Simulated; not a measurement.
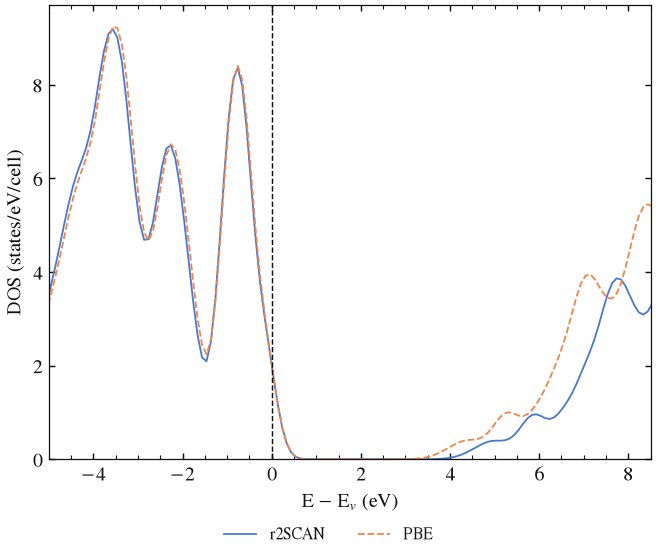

Total densities of states of Al₂O₃, space group Pnnm (No. 58), 10 atoms in the cell (a = 4.61 Å, b = 9.56 Å, c = 3.12 Å, α = 90.00°, β = 90.00°, γ = 90.00°), by two methods on the same cell. The DOS curves are built from the levels of the k mesh with Gaussians 0.55 eV wide, which also blur the band edges; ripples of that width can come from the mesh. Each is counted from its own valence-band top.

Q: How do the methods compare?

A: r2SCAN gives a gap of 4.12 eV and PBE gives a gap of 3.52 eV.

Settings. r2SCAN: built-in PAW, no spin polarisation, no spin-orbit coupling, 6×3×9 k mesh, 500 eV cutoff, Fermi-Dirac smearing of 0.05 eV. PBE: built-in PAW, no spin polarisation, no spin-orbit coupling, 6×3×9 k mesh, 420 eV cutoff, Fermi-Dirac smearing of 0.05 eV.

Gaps are the smallest over all k points computed. The cell is at −4 GPa in r2SCAN and 0 GPa in PBE. LDA, GGA and most meta-GGA functionals understate gaps. The usual form of Al2O3 is corundum. r2SCAN: the PAW data sets were made with another functional.

Wall-clock times with 10 atoms in the input: PBE band structure, 9.8 s; r2SCAN band structure, 22 s. They ran on 4 threads of Arm Neoverse V1. This isn't a like-for-like benchmark. The hosts were shared with other jobs. The program was a development build.
